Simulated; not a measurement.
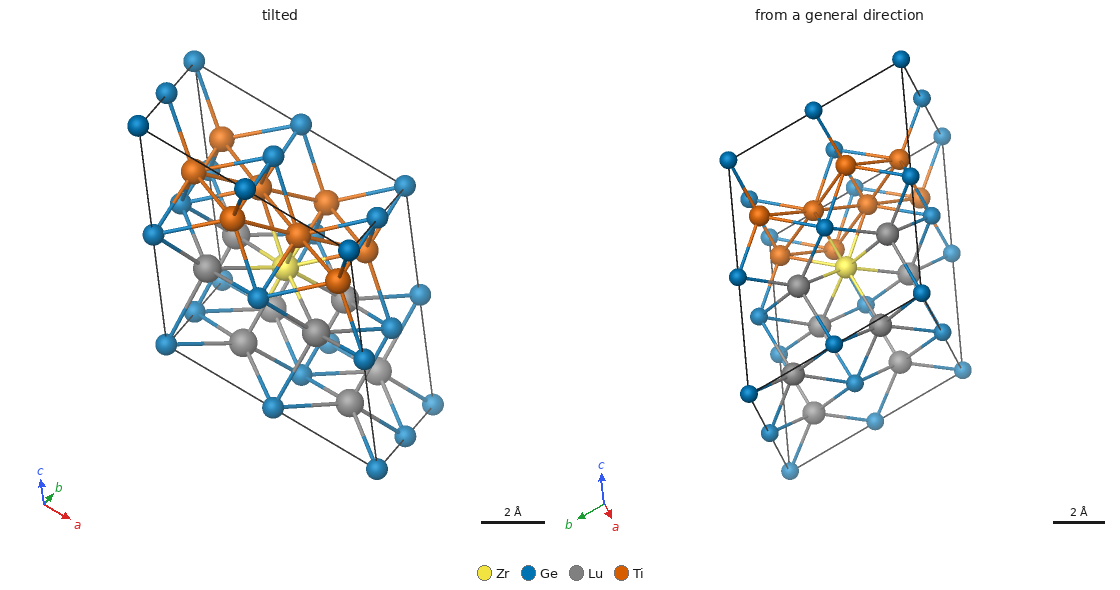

The image is a ball-and-stick drawing of a crystal, viewed slightly off an axis and from a general direction. The supercell is drawn as a box. The host is LuTiGe, in a cell of 24 sites, and the cell is neutral.

**How does this supercell depart from the perfect host?**

Zirconium on a germanium site (a substitutional impurity). It is bonded to five Lu and four Ti (about 3.0 Å to Lu, 2.8 Å to Ti).

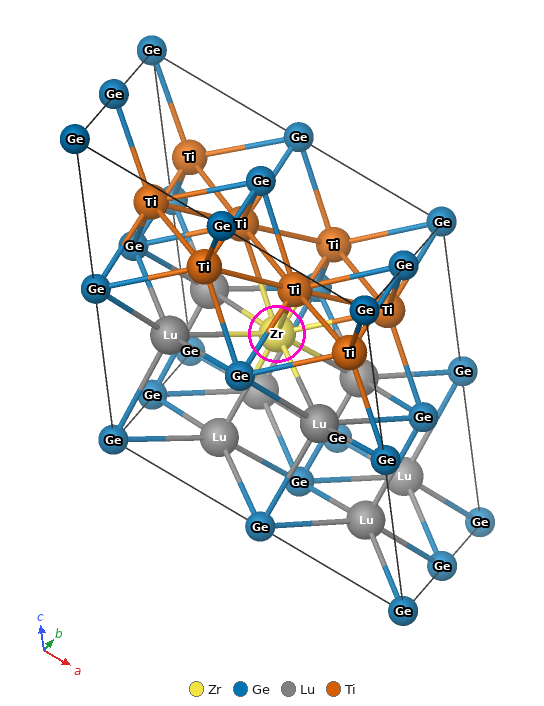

The same cell with a ring at the defect's site.

The atoms were relaxed in the host's cell with DFT PBEsol, scalar-relativistic, plane waves, PAW.

Timing: the PBEsol relaxation behind this took 69 s (wall time) on 8 threads of Intel Xeon 6975P-C (Granite Rapids). Shared machine; development build.
